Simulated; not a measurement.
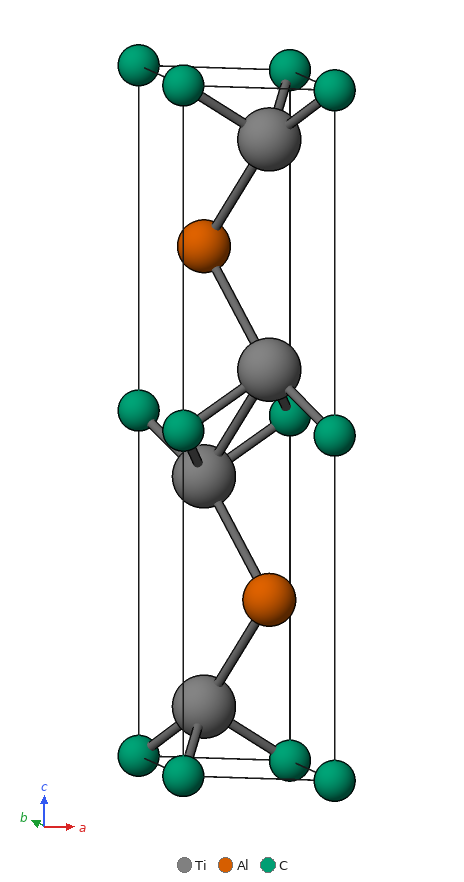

This ball-and-stick model is shown slightly off an axis. The edges of the conventional unit cell are marked. Cell: a = 3.07 Å, b = 3.07 Å, c = 13.74 Å, α = 90.00°, β = 90.00°, γ = 120.00°.

Source of the structure: a structure listed in the Materials Project. Earlier steps of the study may have refined or changed the cell and positions. It was run through an electronic-structure code as a DFT input.

What is this?

Answer. The structure is one of Ti$_{2}$AlC. The structure has P6_3/mmc (No. 194) symmetry and a primitive hexagonal lattice. The cell comprises 2 formula units: 4 Ti, 2 Al, 2 C. The coordination, counted out to bonding distance, is Ti 9, Al 12 and C 6. Not all metal-metal contacts are counted.

The numbers come from DFT PBE, scalar-relativistic, plane waves, PAW, using a basis cut at 420 eV, a 12×12×4 k-point mesh, Gaussian smearing of 0.1 eV, no spin polarisation.

Is it conducting or gapped at this level?

Answer. A metal: bands cross the Fermi level.

Give the Bader charge of each element.

Answer. Ti +1.35 e; Al -0.72 e; C -1.97 e.

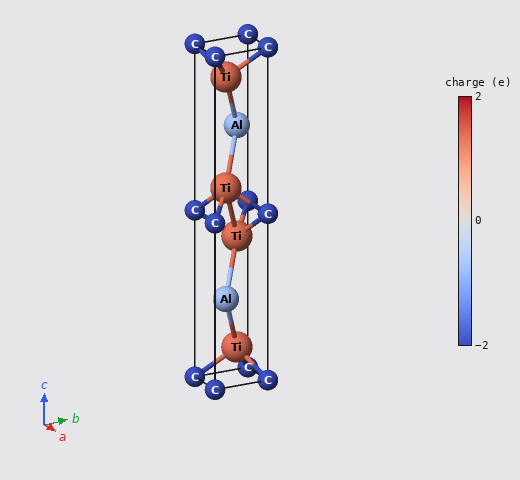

The atoms coloured by those charges. The run's cell of 8 atoms is drawn.

Is the structure relaxed at this level of theory?

Answer. Yes. All forces vanish to within 0.01 eV/Å. The pressure is 0.0 GPa, close to zero.

Time and hardware: a run of the PBE single point behind this (8 atoms in its input) took 67 s (wall time) on 2 threads of Arm Neoverse V1, with a peak memory of 0.73 GiB. Launch command: `dft run input.yaml --threads 2 --pin off --max-ram 5120MiB --backend cpu --events-out ev --progress --plain --runs-dir out`. The host was shared with other jobs. The program was a development build.
